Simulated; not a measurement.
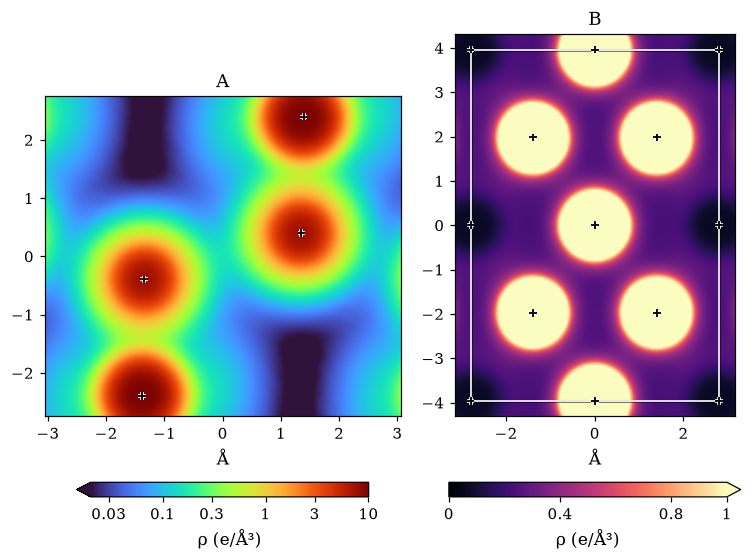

The valence electron density of 2 systems, each on a plane through atoms (crosses mark nuclei in the plane).

The calculation used DFT PBE, scalar-relativistic, plane waves, PAW.

System 1: TiO2, the (010) plane of the conventional cell. Space group C2/c; a cell that goes back to a database of computed crystals (as listed there, or changed since), not necessarily the ambient phase; computed without spin polarisation.

```
CELL_PARAMETERS angstrom
5.41207 0.00000 0.00000
0.00000 5.41331 0.00000
-2.63353 0.00000 4.79664
ATOMIC_POSITIONS crystal
Ti 0.00000 0.86589 0.25000
Ti 0.50000 0.36589 0.25000
Ti 0.00000 0.13411 0.75000
Ti 0.50000 0.63411 0.75000
O 0.20999 0.87877 0.66715
O 0.70999 0.37877 0.66715
O 0.29001 0.62123 0.33285
O 0.79001 0.12123 0.33285
O 0.29001 0.37877 0.83285
O 0.79001 0.87877 0.83285
O 0.20999 0.12123 0.16715
O 0.70999 0.62123 0.16715
```

System 2: AlNi3, the (011) plane of the conventional cell. Space group Fm-3m; a cell that goes back to a database of computed crystals (as listed there, or changed since), not necessarily the ambient phase; computed pressure about 7 GPa in this cell; computed without spin polarisation.

```yaml
crystal:
  lattice:
    - [5.60378, 0.00000, 0.00000]
    - [0.00000, 5.60378, 0.00000]
    - [0.00000, 0.00000, 5.60378]
  atoms:
    - { symbol: Al, position: [0.50000, 0.00000, 0.00000] }
    - { symbol: Al, position: [0.00000, 0.50000, 0.00000] }
    - { symbol: Al, position: [0.00000, 0.00000, 0.50000] }
    - { symbol: Al, position: [0.50000, 0.50000, 0.50000] }
    - { symbol: Ni, position: [0.25000, 0.25000, 0.25000] }
    - { symbol: Ni, position: [0.75000, 0.75000, 0.25000] }
    - { symbol: Ni, position: [0.75000, 0.25000, 0.75000] }
    - { symbol: Ni, position: [0.25000, 0.75000, 0.75000] }
    - { symbol: Ni, position: [0.00000, 0.00000, 0.00000] }
    - { symbol: Ni, position: [0.50000, 0.50000, 0.00000] }
    - { symbol: Ni, position: [0.50000, 0.00000, 0.50000] }
    - { symbol: Ni, position: [0.00000, 0.50000, 0.50000] }
    - { symbol: Ni, position: [0.75000, 0.25000, 0.25000] }
    - { symbol: Ni, position: [0.25000, 0.75000, 0.25000] }
    - { symbol: Ni, position: [0.25000, 0.25000, 0.75000] }
    - { symbol: Ni, position: [0.75000, 0.75000, 0.75000] }
```

Which map belongs to which system?

Answer. Panel A is system 1, TiO2: the plane holds Ti and O. Ti–O (2.00 Å): ρ at the midpoint is about 0.64 e/Å³. Panel B is system 2, AlNi3: the plane holds Al and Ni. Al–Ni (2.43 Å): ρ is about 0.32 e/Å³ halfway.

Cost: of two timed runs behind this (PBE single point; inputs of 4 to 6 atoms), the shorter needed 14 s of wall time and the longer 22 s, on one thread of Arm Neoverse V2 or Intel Xeon at 2.5 GHz (Skylake/Cascade Lake). Launch command: `dft run input.yaml --threads 1 --pin off --max-ram 2560MiB --backend cpu --events-out ev --progress --plain --runs-dir out`. The hosts were shared, so the times are rough. The program was a development build.
